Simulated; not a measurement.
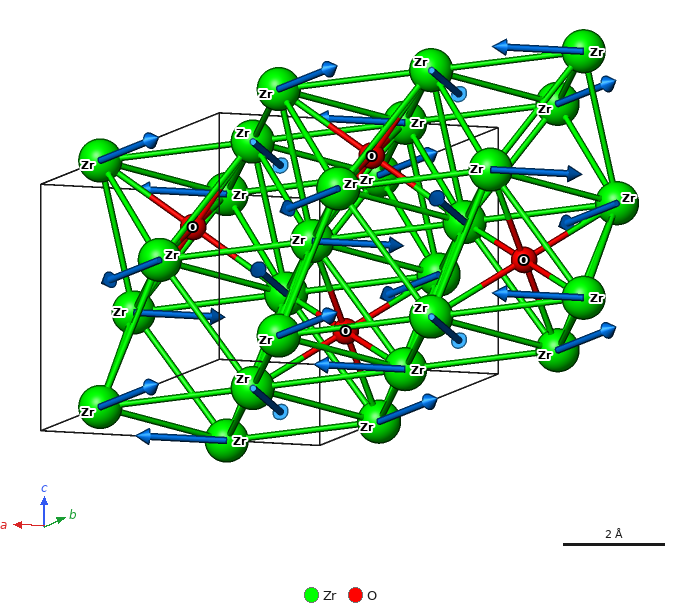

This is a relaxation of a crystal of Zr₃O (set up in P6_322). The starting structure is drawn; blue arrows show the displacements (the part carried along by the change of the cell is left out), 50 times their true length.

The picture is a ball-and-stick view of the cell of the calculation, repeated 1 × 2 × 1 with one cell outlined, seen from a free direction.

Level of theory: DFT r2SCAN, scalar-relativistic, plane waves, PAW. Set-up: plane-wave cutoff 500 eV; k-point mesh 6 × 6 × 8; occupations gaussian; smearing width 0.1 eV; no spin polarisation; cell and atoms relaxed; force threshold 0.005 eV/Å; at most 80 steps.

### Which element moves most?

Zirconium: up to 0.037 Å, against 0.000 Å for oxygen.

### What did the optimiser do to the structure, and how much energy did it gain?

After 4 accepted moves (6 points after the start) the energy has fallen by 8.6 meV per atom. The largest force component goes from 0.57 to 0.0028 eV/Å. The pressure goes from 1.31 to −0.01 GPa. The line search rejected the trial step at point 1 of the run, counted from 0. The SCF was repeated once at an unchanged geometry on a basis and grid sized afresh for the cell, which shifted the energy by 0.2 meV per atom at most. The largest moves relative to the cell, 0.037 Å, are those of Zr atoms. O stays in place. Cell: a = b 5.617 → 5.652 Å (+0.6 %), c 5.185 → 5.194 Å (+0.2 %). Volume +1.4 %. Among the contacts that change: Zr–Zr 3.243 → 3.327 Å, Zr–Zr 3.198 → 3.165 Å, Zr–Zr 3.198 → 3.230 Å, Zr–Zr 3.243 → 3.232 Å. The space group stays P6_322 (No. 182). Cost: 2.9 min on 2 threads of Arm Neoverse V2, with other jobs on the host, peak memory 0.81 GiB.
